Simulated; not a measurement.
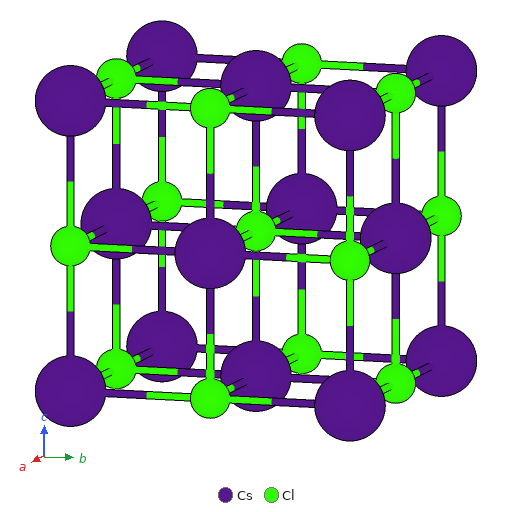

System: CsCl, space group Fm-3m (No. 225). The picture shows the conventional cell.

Structure:
```xyz
2
Lattice="0.0000 3.5100 3.5100 3.5100 0.0000 3.5100 3.5100 3.5100 0.0000" Properties=species:S:1:pos:R:3 pbc="T T T"
Cs    0.0000    0.0000    0.0000
Cl    3.5100    3.5100    3.5100
```

Input of one of the runs behind the figure:
```
crystal:
  lattice:
    - [0.0, 3.5332457106, 3.5332457106]
    - [3.5332457106, 0.0, 3.5332457106]
    - [3.5332457106, 3.5332457106, 0.0]
  atoms:
    - { symbol: Cs, position: [0.0, 0.0, 0.0] }
    - { symbol: Cl, position: [0.5, 0.5, 0.5] }
kpoints:
  mp_grid: { grid: [6, 6, 6] }
  band_path:
    path:
      - [0.0, 0.0, 0.0]
      - [0.5, 0.0, 0.5]
      - [0.625, 0.25, 0.625]
      - [0.375, 0.375, 0.75]
      - [0.0, 0.0, 0.0]
      - [0.5, 0.5, 0.5]
      - [0.5, 0.25, 0.75]
      - [0.5, 0.0, 0.5]
    npoints: 5
scf:
  occupations: { method: fermi_dirac, width: 0.02 }
hamiltonian:
  xc: lda
  pseudopotentials: { kind: all_electron, lapw: { basis_error: 0.0005 } }
output:
  forces: true
  stress: true
  eigenvalues: true
```

Run as:
```bash
dft run input.yaml --threads 1 --pin off --max-ram 3072MiB --backend cpu --events-out ev --progress --plain --runs-dir out
```

Method: periodic Kohn-Sham DFT of a crystal at fixed atoms, scaled to the stated factor times the given cell; pressure positive in compression, energy less spherical unpolarised free atoms. Level: LDA.

```tsv
setting	value
method	all-electron LAPW
relativity	scalar
k mesh	6×6×6
occupations	Fermi–Dirac
smearing width	0.02 eV
basis error target	0.5 (meV/atom)
nucleus	Gaussian
```

V(given) is 43.24 Å³/atom.

What does the calculation give for the energy less free atoms and pressure against V/V(given)? The V/V(given) takes the values 0.96, 0.99, 1.02, 1.06.

The energy less free atoms rises from −3.6131 eV/atom at V/V(given) 0.96 to −3.5648 eV/atom at 1.06. The pressure falls from −1.288 GPa at V/V(given) 0.96 to −2.177 GPa at 1.06.

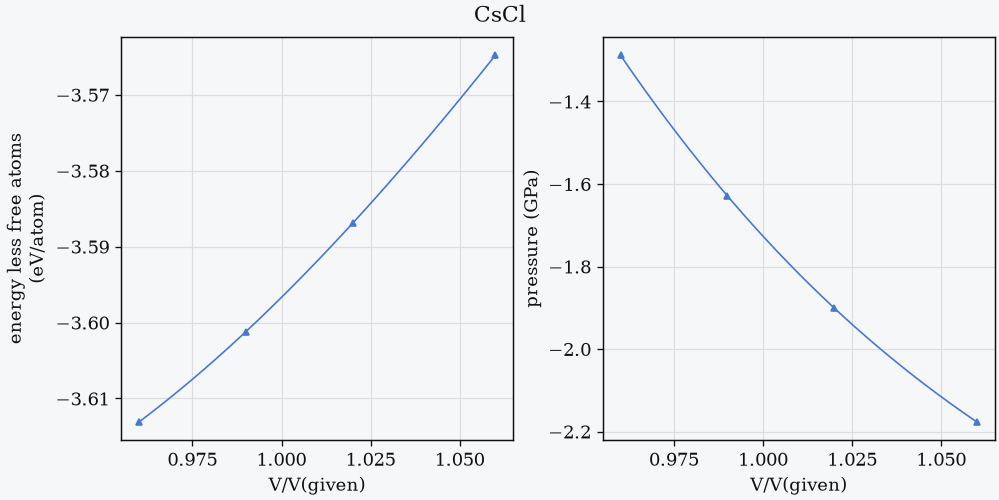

Keep in mind: no spin-orbit coupling on heavy atoms; the volumes run don't bracket the minimum of the energy, so any equilibrium value is extrapolated.

Run times: 4 timed runs behind this (inputs of 2 atoms) took 6.3 to 6.9 s of wall time each, on one thread of Arm Neoverse V1. The hosts were shared, so the times are rough. The program was a development build.
